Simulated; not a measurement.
**Geometry relaxation of C**

C (slab, 10 atoms in the cell), computed with DFT PBEsol, scalar-relativistic, plane waves, PAW, no spin polarisation.

The structure derives from a Materials Project entry. It belongs to a series of runs on one base structure; here: (0 0 1) slab, atoms relaxed.

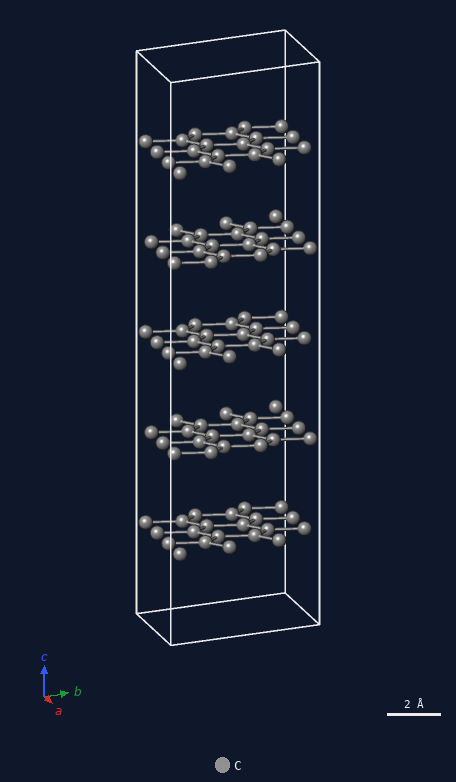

Fig. 1: The structure as given in the input (ball-and-stick view of the 3 × 3 repeat of the cell, with the vacuum cut short, seen slightly off an axis). Near neighbours in the crystal (not all of them lie inside the picture): C has 3 C at 1.42 Å.

### Input file
```yaml
crystal:
  lattice:
    - [2.459160785, 0.0, 0.0]
    - [-1.2295803925, 2.1291862897, 0.0]
    - [0.0, 0.0, 29.6464232427]
  atoms:
    - { symbol: C, position: [0.0833204452, 0.1666408905, 0.252981614] }
    - { symbol: C, position: [0.4166795548, 0.8333591095, 0.252981614] }
    - { symbol: C, position: [0.5833204452, 0.1666408905, 0.376489622] }
    - { symbol: C, position: [0.9166795548, 0.8333591095, 0.376489622] }
    - { symbol: C, position: [0.0833204452, 0.1666408905, 0.5] }
    - { symbol: C, position: [0.4166795548, 0.8333591095, 0.5] }
    - { symbol: C, position: [0.5833204452, 0.1666408905, 0.6235080081] }
    - { symbol: C, position: [0.9166795548, 0.8333591095, 0.6235080081] }
    - { symbol: C, position: [0.0833204452, 0.1666408905, 0.747018386] }
    - { symbol: C, position: [0.4166795548, 0.8333591095, 0.747018386] }
basis:
  ecutwfc: 420
kpoints:
  mp_grid: { grid: [15, 15, 1] }
hamiltonian:
  xc: pbesol
scf:
  occupations: { method: gaussian, width: 0.1 }
output:
  forces: true
  eigenvalues: true
  write_density: true
  write_potential: true
  elf: true
  volumetric_format: npy
relax:
  adjacent_minimum: "off"
  f_tol: 0.02
  max_steps: 60
efield:
  axis: 3
  dipole_correction: true
  ramp_width: 0.04
```

Run as:
```bash
dft run input.yaml --threads 1 --pin off --max-ram 2560MiB --backend cpu --events-out ev --progress --plain --runs-dir out
```

### Log
```
Engine: dft, x86_64-unknown-linux-gnu
Pseudopotentials: kind: paw
Pseudopotential: C, paw, valence charge 4, recommended cutoff 420 eV (normal), C.paw
Functional definition: PBEsol
  exchange = pbesol_x
  correlation = pbesol_c
Crystal: 10 atoms, lattice volume = 155.229 Å³
Basis set: ecut = 420 eV, 2937 PW (Γ), exchange–correlation on 36×36×400 points (8 copies of the dense FFT grid, shifted against one another)
Bands: 30, of which v1, the nominal top of the filled ones, is band 20 counted from 1 (19 counted from 0)
Symmetry: 4 space group operations
k-points: 64 of 225
Non-local potential: C, projectors of the file, l = 0: 2, l = 1: 2, l = 2: 1
PAW form: soft (Blöchl's): semilocal exchange-correlation on the pseudo side does not see the compensation charge
PAW frozen core: C, regenerated for the run's functional, and the local potential with it (the file was generated under x = pbe(κ = 0.804, μ = 0.2195149727645171), c = pbe(β = 0.06672455060314922))
PAW one-centre angular grid: C, 110 points (default); XC on 64 Gauss nodes
Initial density: superposition of atomic densities (neutral atoms: chi_scale 0, normalization atom), corrected by the library's trained network
Initial wavefunctions: pseudopotential atomic-orbital guess
Functional: x = pbesol(κ = 0.804, μ = 0.12345679012345678), c = pbesol(β = 0.046)
SCF iter   1: F=—  HF=-2466.887711 eV  |F-HF|=—  |Δ(HF+E_count)|=         —  Δρ=2.97e-3  dr2=8.14e-3  ethr=1.77e-3  p=-0.000 e·Å  D=-1.88e-7 V/Å  ΔV_dip=0.00 eV  dr2_dipole=3.43e-9  V_vac-E_F(+/−)=4.32/4.32 eV  ⟨swp⟩=12.2  Hψ=11826  notcnv=0  defer=17
efield: sawtooth ramp at fractional position 0.9800 (placed from the atoms, in the widest stretch of the axis that holds none; the zero of the levels goes with the place), width 0.0400; the density the first Hamiltonian is built on has a dipole p = -0.000 e·Å; the dipole correction subtracts the counter field D = -1.88e-7 V/Å, which shifts the + side's vacuum level by +0.00 eV against the − side's; the planar-averaged density in the ramp window peaks in size at 5.7e-5 e/Å³
preconditioner: auto → LDOS  [metal: Δε(μ)=0.074 eV  Ē_g=15.220 eV  σ=0.100 eV  W_gap=0.36  n_scr=20 (ndim 8)  ℏωp=18.8 eV  f_vac=0.390  D(μ)=0.38/eV (n_scr^D=6)  β→1.0]
SCF iter   2: F=—  HF=-2466.891266 eV  |F-HF|=—  |Δ(HF+E_count)|=   3.55e-3  Δρ=6.83e-4  dr2=1.52e-3  ethr=2.03e-5  p=0.000 e·Å  D=4.80e-6 V/Å  ΔV_dip=-0.00 eV  dr2_dipole=3.38e-9  V_vac-E_F(+/−)=4.30/4.30 eV  ⟨swp⟩=2.7  Hψ=4010  notcnv=0  defer=164
SCF iter   3: F=—  HF=-2466.891053 eV  |F-HF|=—  |Δ(HF+E_count)|=   2.13e-4  Δρ=3.47e-4  dr2=8.29e-4  ethr=3.79e-6  p=0.000 e·Å  D=1.06e-6 V/Å  ΔV_dip=-0.00 eV  dr2_dipole=5.38e-10  V_vac-E_F(+/−)=4.34/4.34 eV  ⟨swp⟩=2.2  Hψ=3067  notcnv=0  defer=163
SCF iter   4: F=—  HF=-2466.890855 eV  |F-HF|=—  |Δ(HF+E_count)|=   1.97e-4  Δρ=8.98e-5  dr2=4.34e-5  ethr=2.07e-6  p=0.000 e·Å  D=1.12e-6 V/Å  ΔV_dip=-0.00 eV  dr2_dipole=1.18e-10  V_vac-E_F(+/−)=4.32/4.32 eV  ⟨swp⟩=2.2  Hψ=2270  notcnv=0  defer=163
iter 5 did not close the SCF: its close was put off for the readings that it lacked (scf_convergence_deferred on its scf_iter line)
SCF iter   5: F=-2466.890847 eV  HF=-2466.890848 eV  |F-HF|=7.30e-7  |Δ(HF+E_count)|=   7.05e-6  Δρ=1.37e-5  dr2=1.15e-6  ethr=1.08e-7  p=0.000 e·Å  D=2.09e-8 V/Å  ΔV_dip=-0.00 eV  dr2_dipole=5.69e-12  V_vac-E_F(+/−)=4.32/4.32 eV  ⟨swp⟩=2.1  Hψ=2459  notcnv=0  defer=164
iter 6 did not close the SCF: its close was put off until two iterations running show no level that it waits for move by more than its bar (scf_convergence_deferred on its scf_iter line)
SCF iter   6: F=-2466.890848 eV  HF=-2466.890848 eV  |F-HF|=1.63e-8  |Δ(HF+E_count)|=   1.38e-8  Δρ=2.84e-6  dr2=3.36e-8  ethr=2.87e-9  p=0.000 e·Å  D=1.97e-7 V/Å  ΔV_dip=-0.00 eV  dr2_dipole=6.52e-13  V_vac-E_F(+/−)=4.32/4.32 eV  ⟨swp⟩=40.1  Hψ=21634  notcnv=0
iter 7 did not close the SCF: its close was put off until two iterations running show no level that it waits for move by more than its bar (scf_convergence_deferred on its scf_iter line)
SCF iter   7: F=-2466.890848 eV  HF=-2466.890848 eV  |F-HF|=5.29e-10  |Δ(HF+E_count)|=   3.38e-9  Δρ=7.57e-7  dr2=7.91e-10  ethr=8.40e-11  p=0.000 e·Å  D=8.87e-8 V/Å  ΔV_dip=-0.00 eV  dr2_dipole=3.44e-14  V_vac-E_F(+/−)=4.32/4.32 eV  ⟨swp⟩=21.5  Hψ=13168  notcnv=0
SCF iter   8: F=-2466.890848 eV  HF=-2466.890848 eV  |F-HF|=3.50e-11  |Δ(HF+E_count)|=  7.46e-10  Δρ=1.42e-7  dr2=5.08e-11  ethr=1.98e-12  p=0.000 e·Å  D=1.25e-7 V/Å  ΔV_dip=-0.00 eV  dr2_dipole=1.73e-17  V_vac-E_F(+/−)=4.32/4.32 eV  ⟨swp⟩=20.4  Hψ=11568  notcnv=0
SCF 1 converged in 8 iterations: F = -2466.890848 eV  dr2 = 5.08e-11
  greatest PAW one-centre occupation: 0.672 electrons in one spin orbital (limit 2), on the C atom at site 5 (counted from 0), in its partial waves of l = 0
relax step   1: F+E_penalty+E_count = -2466.89084820 eV  Δ(F+E_penalty+E_count) = +0.000e0 eV  max|allowed force component| = 1.892e-3 eV/Å  Δτ_max = 0.0000 Å  (8 SCF iters, dr2 threshold 1.00e-5 eV, accepted)
Initial density: handed on by an earlier stage of this run
Initial wavefunctions: those handed on with the density
iter 1 solved again at ethr=1.00e-12 eV; its pass at ethr=3.10e-3 eV (dr2=1.87e-10 eV) is discarded
SCF iter   1: F=—  HF=-2466.890875 eV  |F-HF|=—  |Δ(HF+E_count)|=         —  Δρ=5.95e-7  dr2=1.93e-10  ethr=1.00e-12  p=0.000 e·Å  D=1.25e-7 V/Å  ΔV_dip=-0.00 eV  dr2_dipole=1.27e-17  V_vac-E_F(+/−)=4.32/4.32 eV  ⟨swp⟩=2.1  Hψ=6677  notcnv=0
efield: sawtooth ramp at fractional position 0.9800 (handed on by an earlier solve), width 0.0400; the density the first Hamiltonian is built on has a dipole p = 0.000 e·Å; the dipole correction subtracts the counter field D = 1.25e-7 V/Å, which shifts the + side's vacuum level by -0.00 eV against the − side's; the planar-averaged density in the ramp window peaks in size at 9.7e-8 e/Å³
preconditioner: auto → LDOS  [metal: Δε(μ)=0.069 eV  Ē_g=15.234 eV  σ=0.100 eV  W_gap=0.34  n_scr=20 (ndim 8)  ℏωp=18.8 eV  f_vac=0.390  D(μ)=0.39/eV (n_scr^D=6)  β→1.0]
SCF iter   2: F=-2466.890848 eV  HF=-2466.890848 eV  |F-HF|=1.81e-9  |Δ(HF+E_count)|=   2.68e-5  Δρ=5.83e-7  dr2=3.78e-10  ethr=1.00e-12  p=0.000 e·Å  D=5.98e-8 V/Å  ΔV_dip=-0.00 eV  dr2_dipole=5.74e-17  V_vac-E_F(+/−)=4.32/4.32 eV  ⟨swp⟩=10.0  Hψ=12185  notcnv=0
SCF 2 converged in 2 iterations: F = -2466.890848 eV  dr2 = 3.78e-10
relax step   2: F+E_penalty+E_count = -2466.89084820 eV  Δ(F+E_penalty+E_count) = +2.356e-10 eV  max|allowed force component| = 1.892e-3 eV/Å  Δτ_max = 0.0000 Å  (2 SCF iters, accepted)
```

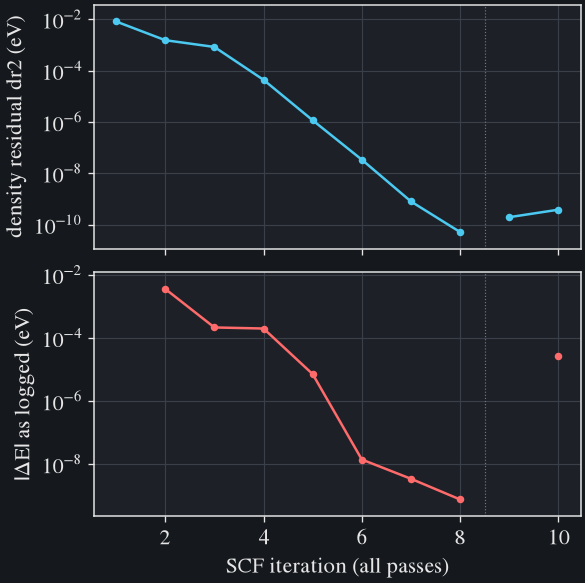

Fig. 2: Convergence of the self-consistent field: density residual dr2 and size of the energy change against the SCF iteration. The dotted lines part the SCF passes of the relaxation: geometry steps, rejected trials and re-solves on a re-selected basis. The passes take 8 and 2 iterations.

```
WARN: The output density's exchange-correlation potential varies sharply where the density is thin. Do not read a vacuum level from v_tot or v_xc, or from such a field of the output density. On a cell that repeats whose density bears no net charge and no dipole along the vacuum's axis use v_es (v_loc + v_h of the components); under efield.dipole_correction with no amplitude use v_es + v_field, which holds any external_charges[].barrier, or the levels of the report's work_function block, which leave it out; under a non-zero efield.amplitude the vacuum is tilted and has no level; on a cell that repeats and bears such a dipole with no correction it is tilted too, and efield.dipole_correction with no amplitude gives each side of its ramp a level where efield: is served; in a cell that repeats whose density bears a net charge (total_charge, or a fill off its count) it is curved and has none; of a slab under crystal.periodic whose density bears no net charge use v_es, which has a level on each side, short of where the two are joined; of another it falls or rises all the way out and has none; of a slab beside external_charges read slab_vacuum_level instead, which it has where they leave it neutral. The grid or the basis barely resolves most such structure, and the values can differ between equally converged runs; as a rule a tighter scf.convergence.dr2_threshold does not remove it. Where the density itself ripples (under the LDA too) a higher basis.ecutwfc lessens it. The files hold the spikes' plane waves up to the density's cutoff. Files: v_tot_of_output_density and the like, and their columns of v_z.tsv (output.write_potential); v_xc_of_output_density and the like, and their columns of v_comp_z.tsv (output.write_potential_components). Measured: with its Gaussian average of σ = 0.25 Å subtracted twice, the exchange-correlation potential is over 0.1 eV at 274 of the grid points where the equally averaged density (valence and model cores) is under 1e-3 e/Å³, and 0.252 eV at the most among them, at an averaged density of 5.6e-8 e/Å³. The input density's (outcome.potential() and, of a run that writes arrays, v_tot and v_xc) is over 0.1 eV, so measured, at 190 points of its own thin density, 0.202 eV at the most. See output.write_potential in the manual, Limitations
SCF converged after 2 iterations
Free energy (F): -2466.890848 eV
Harris-Foulkes:  -2466.890848 eV  (|F-HF|=1.81e-9)
Internal energy: -2466.888917 eV  (E = F + TS)
E sigma→0 (E₀):  -2466.889882 eV
Entropy (-TS):   -0.001932 eV (-0.193 meV/atom)
Fermi energy:    2.076644 eV
Dipole field:    D = 0.000000 V/Å  (p = 0.000000 e·Å, saw-weighted, corrected)
Work function:   Φ+ = 4.3179 eV   Φ− = 4.3179 eV
Levels:          The Fermi level and band energies are counted from a zero that moves with the ramp; work functions are not
--- Per-component energies (eV) ---
  E_band       = -282.918628
  E_kinetic    = 908.130678
  E_local      = -22886.778470  (includes V_loc(G=0)·N_el)
  E_nonlocal   = 274.180094
  E_hartree    = 11041.185760
  E_xc         = -475.797954
  E_vxc        = -591.299884  (∫ρ·V_xc dr)
  E_paw        = -954.814219  (= ΣΔE_a)
  E_vpaw       = -69.523123  (= ΣTr[D̂ρ^β])
  E_aug_tail   = 0.000084  (compensation charges beyond the density's cutoff)
  E_efield     = 0.000000  (sawtooth field / dipole correction)
  E_vefield    = 0.000000  (∫n·V_field dr)
  E_ewald      = 9626.794106
  E_core_change = 0.211005  (= ΣΔE_core)
  E_smearing   = -0.001932  (= −TS)
  E_closure    = -0.000000  (closes the sum)
  Σ components = -2466.890848   (vs F -2466.890848, Δ=0.00e0)
--- Forces (eV/Å), atoms counted from 1 ---
  atom   1  C      0.00000000     0.00189198     0.00043429
  atom   2  C      0.00000000    -0.00189198     0.00043429
  atom   3  C      0.00000000     0.00066033    -0.00076816
  atom   4  C      0.00000000    -0.00066033    -0.00076816
  atom   5  C      0.00000000     0.00048200    -0.00000293
  atom   6  C      0.00000000    -0.00048200    -0.00000293
  atom   7  C      0.00000000     0.00066039     0.00077396
  atom   8  C      0.00000000    -0.00066039     0.00077396
  atom   9  C      0.00000000     0.00189237    -0.00043723
  atom  10  C      0.00000000    -0.00189237    -0.00043723
  max |Σ_I F_I| component: 1.38e-7 eV/Å
--- Band table (eV; the first three rows and the last of 64) ---
  k-point 0: bands = ["-17.5266", "-17.5016", "-17.4650", "-17.4258", "-17.3955", "-6.1500", "-5.9412", "-5.6397", "-5.3163", "-5.0629", "-0.9229", "-0.9223", "-0.9173", "-0.9168", "-0.9168", "-0.9123", "-0.9115", "-0.9098", "-0.9085", "-0.9084", "5.4973", "5.6729", "6.1244", "6.9532", "6.9942", "8.3757", "8.3943", "9.9094", "10.2534", "10.4230"]
  k-point 1: bands = ["-17.4205", "-17.3958", "-17.3595", "-17.3205", "-17.2904", "-6.0210", "-5.8131", "-5.5127", "-5.1907", "-4.9386", "-1.3431", "-1.3428", "-1.3381", "-1.3350", "-1.3323", "-1.1493", "-1.1485", "-1.1435", "-1.1383", "-1.1341", "5.6357", "5.8136", "6.2624", "7.0959", "7.1281", "8.5039", "8.5328", "10.0247", "10.3748", "10.4905"]
  k-point 2: bands = ["-17.1032", "-17.0791", "-17.0435", "-17.0054", "-16.9759", "-5.6360", "-5.4307", "-5.1342", "-4.8166", "-4.5683", "-2.4777", "-2.4765", "-2.4713", "-2.4651", "-2.4597", "-1.7228", "-1.7218", "-1.7167", "-1.7110", "-1.7063", "6.0509", "6.2354", "6.6765", "7.5237", "7.5296", "8.8862", "8.9468", "10.3338", "10.4591", "10.5134"]
  k-point 63: bands = ["-13.7084", "-13.6904", "-13.6634", "-13.6340", "-13.6110", "-8.1414", "-8.1317", "-8.1157", "-8.0976", "-8.0831", "-6.2579", "-6.2519", "-6.2410", "-6.2280", "-6.2175", "-1.6420", "-1.4808", "-1.2515", "-1.0111", "-0.8270", "5.2516", "5.3652", "5.5277", "5.6988", "5.8297", "10.5163", "10.7615", "11.1015", "11.6490", "12.0627"]
--- Relaxed structure (2 steps of the walk, 2 accepted, 0 SCFs on fresh bases) ---
  F+E_penalty+E_count = -2466.89084820 eV   max|allowed force component| = 1.892e-3 eV/Å
  atoms:
    - { symbol: C, position: [0.08332044524999999, 0.16664089049999997, 0.25298161399999997] }
    - { symbol: C, position: [0.41667955474999996, 0.8333591094999999, 0.25298161399999997] }
    - { symbol: C, position: [0.58332044525, 0.16664089049999997, 0.3764896219999999] }
    - { symbol: C, position: [0.91667955475, 0.8333591094999999, 0.3764896219999999] }
    - { symbol: C, position: [0.08332044524999999, 0.16664089049999997, 0.4999999999999999] }
    - { symbol: C, position: [0.41667955474999996, 0.8333591094999999, 0.4999999999999999] }
    - { symbol: C, position: [0.58332044525, 0.16664089049999997, 0.6235080080999998] }
    - { symbol: C, position: [0.91667955475, 0.8333591094999999, 0.6235080080999998] }
    - { symbol: C, position: [0.08332044524999999, 0.16664089049999997, 0.7470183859999998] }
    - { symbol: C, position: [0.41667955474999996, 0.8333591094999999, 0.7470183859999998] }
```

### Trajectory as extended XYZ (Å, eV, eV/Å), 2 frames, from step=1 to step=2
```
10
Lattice="2.4592 0.0000 0.0000 -1.2296 2.1292 0.0000 0.0000 0.0000 29.6464" Properties=species:S:1:pos:R:3:forces:R:3 step=1 energy=-2466.89085
C     0.0000    0.3548    7.5000    0.0000   0.0019   0.0004
C     0.0000    1.7744    7.5000    0.0000  -0.0019   0.0004
C     1.2296    0.3548   11.1616    0.0000   0.0007  -0.0008
C     1.2296    1.7744   11.1616    0.0000  -0.0007  -0.0008
C     0.0000    0.3548   14.8232    0.0000   0.0005   0.0000
C     0.0000    1.7744   14.8232    0.0000  -0.0005   0.0000
C     1.2296    0.3548   18.4848    0.0000   0.0007   0.0008
C     1.2296    1.7744   18.4848    0.0000  -0.0007   0.0008
C     0.0000    0.3548   22.1464    0.0000   0.0019  -0.0004
C     0.0000    1.7744   22.1464    0.0000  -0.0019  -0.0004
10
Lattice="2.4592 0.0000 0.0000 -1.2296 2.1292 0.0000 0.0000 0.0000 29.6464" Properties=species:S:1:pos:R:3:forces:R:3 step=2 energy=-2466.89085
C     0.0000    0.3548    7.5000    0.0000   0.0019   0.0004
C     0.0000    1.7744    7.5000    0.0000  -0.0019   0.0004
C     1.2296    0.3548   11.1616    0.0000   0.0007  -0.0008
C     1.2296    1.7744   11.1616    0.0000  -0.0007  -0.0008
C     0.0000    0.3548   14.8232    0.0000   0.0005   0.0000
C     0.0000    1.7744   14.8232    0.0000  -0.0005   0.0000
C     1.2296    0.3548   18.4848    0.0000   0.0007   0.0008
C     1.2296    1.7744   18.4848    0.0000  -0.0007   0.0008
C     0.0000    0.3548   22.1464    0.0000   0.0019  -0.0004
C     0.0000    1.7744   22.1464    0.0000  -0.0019  -0.0004
```

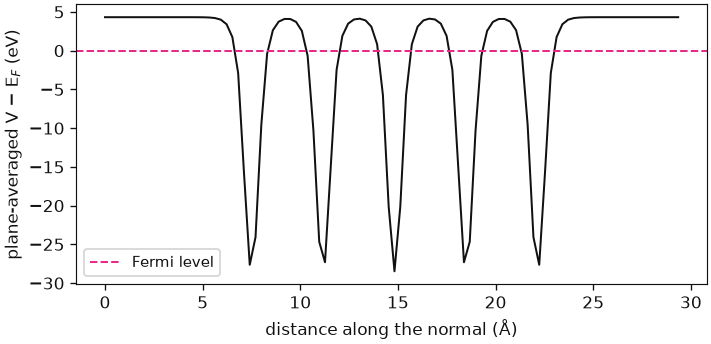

Fig. 3: Plane average of the electrostatic potential energy of an electron across the cell, from the Fermi level. The vacuum level lies 4.32 eV above the Fermi level.

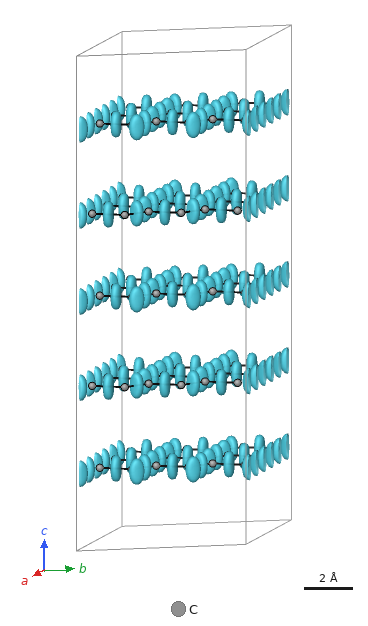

Fig. 4: Isosurface of the electron localisation function at 0.85 (cyan), seen slightly off an axis. Only the valence region is drawn (cores and ρ < 0.01 e/Å³ removed). Sticks mark near contacts. Counts are for one cell; the picture repeats the cell along the surface. Profiles from the grid: C–C (1.42 Å): the ELF peaks at about 0.95 between the atoms, which marks a shared electron pair. In a PAW calculation such maps are meaningful between the atoms, not at the nuclei.

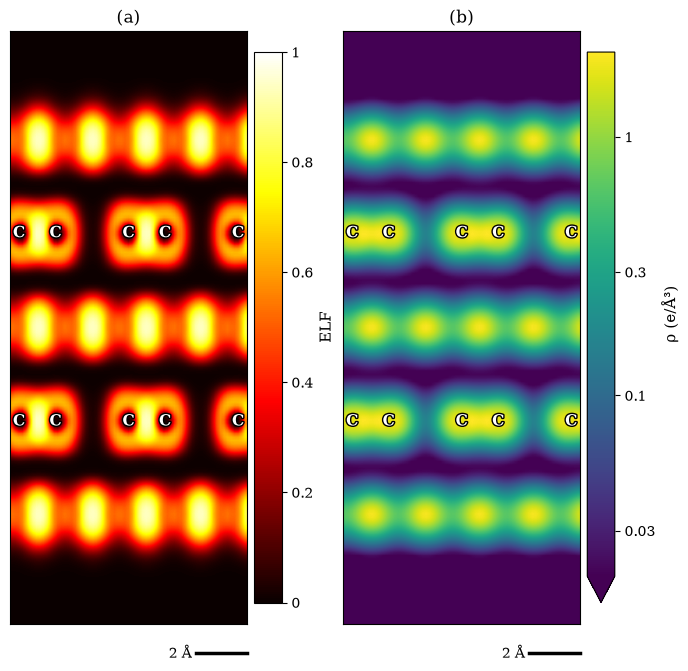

Fig. 5: (a) electron localisation function; (b) valence charge density (pseudo) on the (110) plane of the calculation cell, a cut from vacuum to vacuum. Atoms in the plane: C. The density dies away to nearly zero in the vacuum.

### Summary

| quantity | value |
| --- | --- |
| outcome | converged |
| electrons treated | 40 |
| free energy | −2466.8908 eV |
| work function, top face | 4.32 eV |
| work function, bottom face | 4.32 eV |
| Fermi energy | 2.077 eV |
| gap on the k-point mesh | none (metallic) |
| final volume | 155.23 Å³ |
| work function (upper face) | 4.32 eV |
| largest force (length of the vector) at the end | 0.002 eV/Å |
| hardware | 1 thread of Intel Xeon @ 2.70GHz, 189 GiB of memory available, shared host |
| wall time | 61 s |
| peak memory | 0.54 GiB |

Warnings of the run: the exchange-correlation potential is rough where the density is thin.
